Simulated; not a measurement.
Zn8O9 (cell with a defect)

The calculation's input:

```
crystal:
  lattice:
    - [-3.219, -5.575472, 0.0]
    - [4.8285, -2.787736, 0.0]
    - [0.0, 0.0, 5.1489]
  atoms:
    - { symbol: Zn, position: [0.5, 0.3333333, 0.0] }
    - { symbol: Zn, position: [0.5, 0.6666667, 0.5] }
    - { symbol: O, position: [0.5, 0.3333333, 0.3816] }
    - { symbol: O, position: [0.5, 0.6666667, 0.8816] }
    - { symbol: Zn, position: [0.25, 0.8333333, 0.0] }
    - { symbol: Zn, position: [0.25, 0.1666667, 0.5] }
    - { symbol: O, position: [0.25, 0.8333333, 0.3816] }
    - { symbol: O, position: [0.25, 0.1666667, 0.8816] }
    - { symbol: Zn, position: [0.0, 0.3333333, 0.0] }
    - { symbol: Zn, position: [0.0, 0.6666667, 0.5] }
    - { symbol: O, position: [0.0, 0.3333333, 0.3816] }
    - { symbol: O, position: [0.0, 0.6666667, 0.8816] }
    - { symbol: Zn, position: [0.75, 0.8333333, 0.0] }
    - { symbol: Zn, position: [0.75, 0.1666667, 0.5] }
    - { symbol: O, position: [0.75, 0.8333333, 0.3816] }
    - { symbol: O, position: [0.75, 0.1666667, 0.8816] }
    - { symbol: O, position: [0.7539215, 0.3420202, 0.1892303], spin: 1.0 }
magnetization:
  spin_polarized: true
basis:
  ecutwfc: 420.0
kpoints:
  mp_grid: { grid: [2, 2, 2] }
hamiltonian:
  xc: pbesol
scf:
  occupations: { method: fermi_dirac, width: 0.05 }
  lower_state_search: "off"
relax:
  f_tol: 0.03
  max_steps: 60
  adjacent_minimum: "off"
output:
  write_density: true
  write_potential: true
  elf: true
  volumetric_format: npy
```

Launched as:

```sh
dft run input.yaml --threads 2 --pin off --max-ram 5120MiB --backend cpu --events-out ev --progress --plain --runs-dir out
```

The fields are those of the run's last geometry, not of the input's.

Spin-polarised.

These are results of DFT PBEsol, scalar-relativistic, plane waves, PAW, not measurements.

In a PAW calculation such maps are meaningful between the atoms, not at the nuclei.

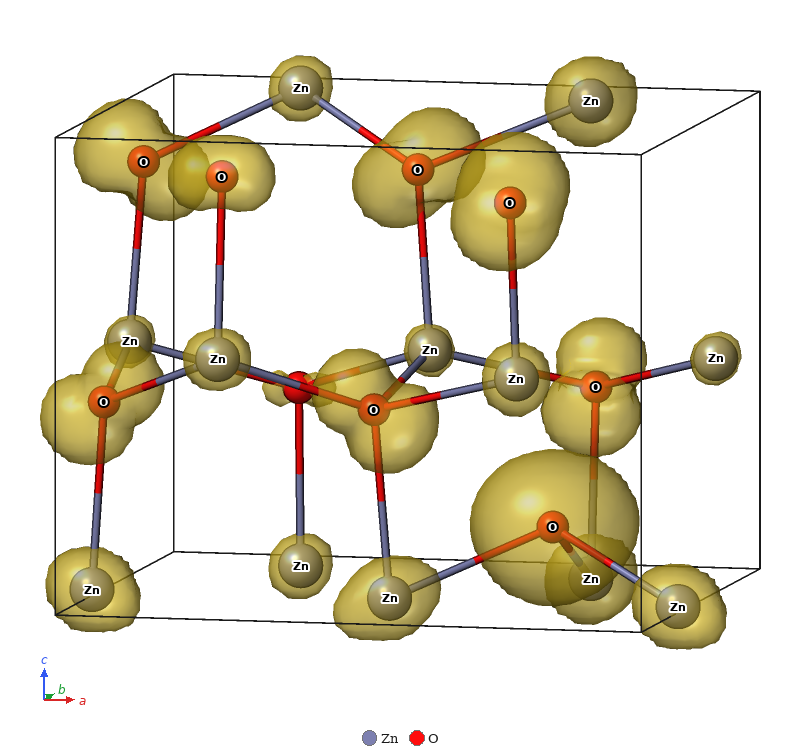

Figure 1. Isosurface of the spin density (up minus down) at +0.04 e/Å³ (yellow), seen slightly off an axis. Sticks mark near contacts.

**Which atoms carry the moments, and with what signs?**

The largest spin moments sit on O: +0.6 μB in one cell of 17 atoms, with smaller moments on other sites: Zn (up to +0.09 μB) and O (up to +0.18 μB): with much of the spin spread outside that site. The cell of the calculation (17 atoms) carries 1.9 μB of net spin moment.

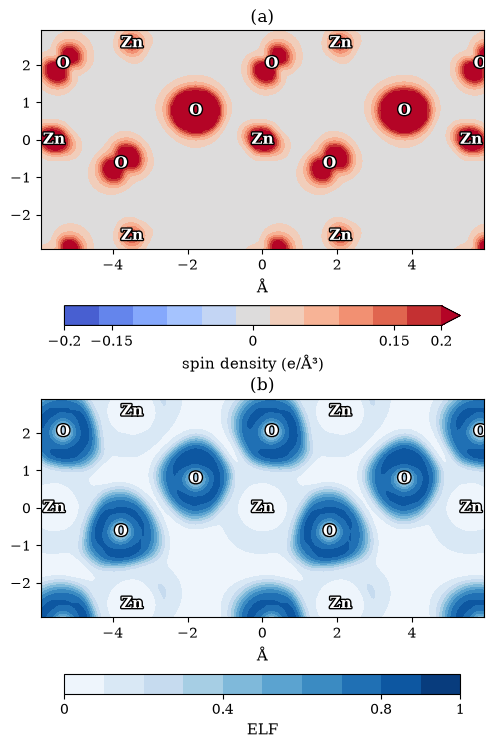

Figure 2. (a) spin density; (b) ELF on the (100) plane of the calculation cell.

**Describe what can be read from this map.**

The plane passes through Zn and O nuclei.
Zn–O (1.90 Å): the ELF peaks at about 0.85 in the valence shell of O, 0.6 Å from its nucleus, and is about 0.30 at the midpoint.
Zn–O (1.94 Å): the ELF peaks at about 0.80 in the valence shell of O, 0.6 Å from its nucleus, and is about 0.25 at the midpoint (no localised pair shows between them).
Zn–O (2.05 Å): the ELF peaks at about 0.85 in the valence shell of O, 0.6 Å from its nucleus, and is about 0.20 at the midpoint (no localised pair shows between them).
The ELF also peaks beside O, away from the bonds: non-bonding electrons, paired or unpaired.

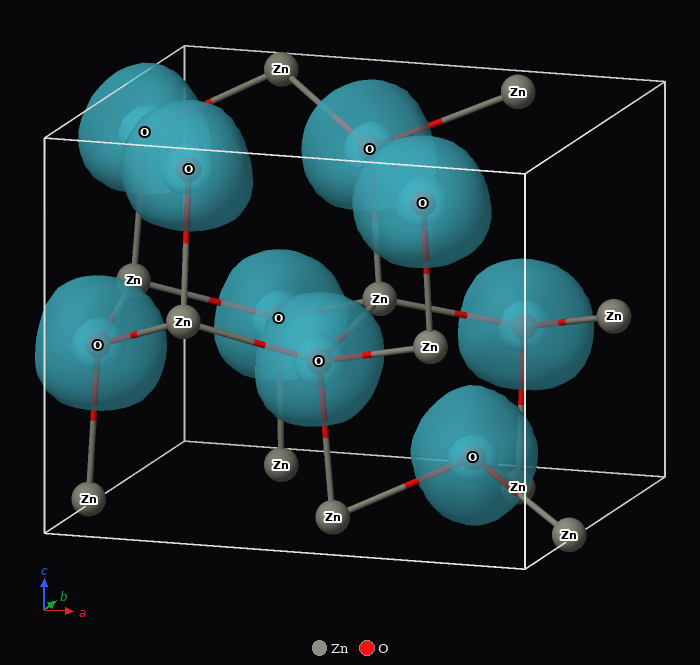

Figure 3. Isosurface of the ELF at 0.65 (cyan), seen slightly off an axis. Only the valence region is drawn (cores and ρ < 0.01 e/Å³ removed). Sticks mark near contacts.

**What do the ELF domains correspond to?**

The ELF exceeds this value in nine regions wrapped around O (the valence shell of each), counted in one cell of 17 atoms. Regions shared between cells count once.

**Metal or insulator at this level of theory?**

It is metallic or semimetallic at this level of theory: no gap opens.

The PBEsol relaxation behind this (17 atoms in its input) needed 56 s (wall time) on 2 threads of Intel Xeon Platinum 8488C (Sapphire Rapids), with a peak memory of 0.71 GiB. The host was shared, so the time is rough. The program was a development build.
